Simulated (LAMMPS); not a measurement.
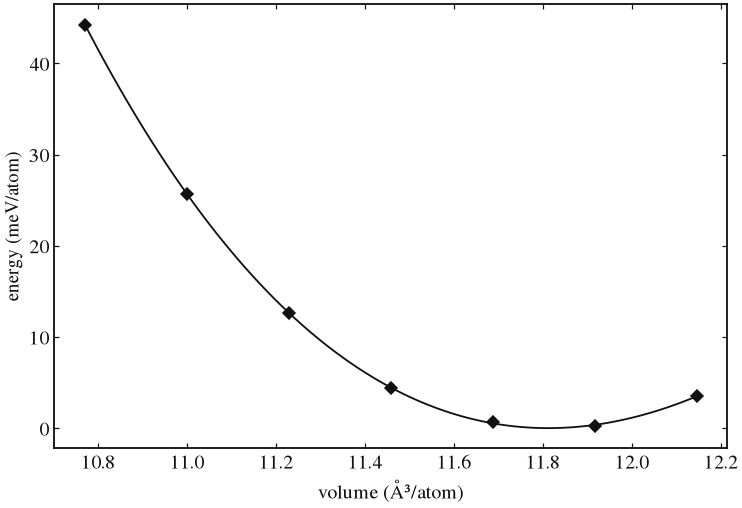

The plot gives the computed energy against volume.

How it was computed, with LAMMPS 22 Jul 2025 update 4: interatomic potential or force field; energies at scaled volumes of the given cell, shape and fractions fixed unless a setting frees them, counted from the fit's minimum, third-order Birch-Murnaghan fit.

**For which of these solids was it computed?**
A. Li, Im-3m (No. 229)
B. Cu, I4/mmm (No. 139)
C. Co, P6_3/mmc (No. 194)

B, Cu: energy from 0.24 meV/atom to 44.24 meV/atom, V0 11.81 Å³/atom, B0 126 GPa. The others give: Co, energy from 0.17 meV/atom to 81.24 meV/atom, V0 11.13 Å³/atom, B0 191 GPa; Li, energy from 0.00 meV/atom to 51.00 meV/atom, V0 21.61 Å³/atom, B0 12 GPa.

For Co, limits of the calculation: the atomic fractions, and in a volume scan the shape, are frozen while scaling, which makes layered, chain and framework solids too stiff.

For Cu, limits of the calculation: the atomic fractions, and in a volume scan the shape, are frozen while scaling, which makes layered, chain and framework solids too stiff.

Run times: 3 timed runs behind this took 0.09 to 0.2 s of wall time each, on one thread of various AMD EPYC and Intel Xeon processors. Launch command of the longest: `lmp -in in.lammps -log none -nocite`. The hosts were shared, so the times are rough.
